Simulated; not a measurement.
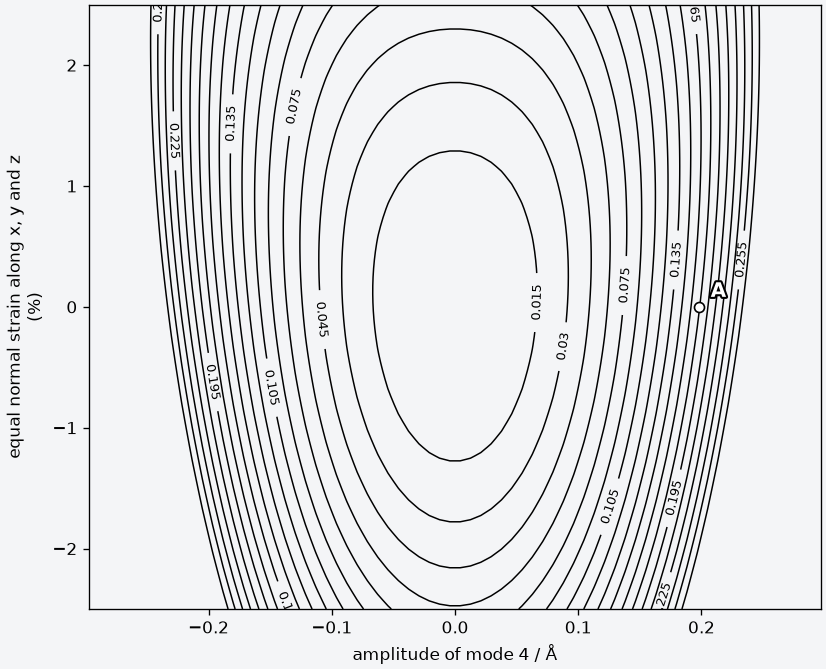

InAs (Fm-3m, No. 225; 2 atoms in the cell). The energy is mapped over a normal mode and a strain (zone-centre modes of the 2-atom cell of this scan) (x, y and z along the cube axes). First axis: amplitude of mode 4 (122 cm⁻¹), largest displacement in the unstrained cell. Second axis: equal normal strain along x, y and z. Nothing is relaxed (the pattern is fixed in fractional coordinates). Grid: 7 × 7 points; 28 points were computed and 21 follow by symmetry. Points are written as (first, second). Energies: eV per cell, counted from the lowest grid point. Method: DFT PBEsol, scalar-relativistic, plane waves, PAW. Settings: cutoff 420 eV, k-mesh 14×14×14, gaussian smearing 0.15 eV, no spin polarisation.

Drawn: contour lines labelled in eV (none above 0.27), the point A. Between grid points the surface is interpolated.

Which way does the force act at A, and how strong is it?

Answer. A, at (0.198 Å, 0.00 %), is not a stationary point. The computed force is 2.3 eV for each Å towards smaller values of the first coordinate and 0.025 eV for each 1 % towards larger values of the second coordinate.

PAW datasets: the set soft_1.

The run behind this (2 atoms in its input) took 15 min (wall time) on one thread of Arm Neoverse N1. The command was `dft run input.yaml --threads 1 --pin off --max-ram 2048MiB --backend cpu --events-out ev --progress --plain --runs-dir out`. The host was shared, so the time is rough. The program was a development build.
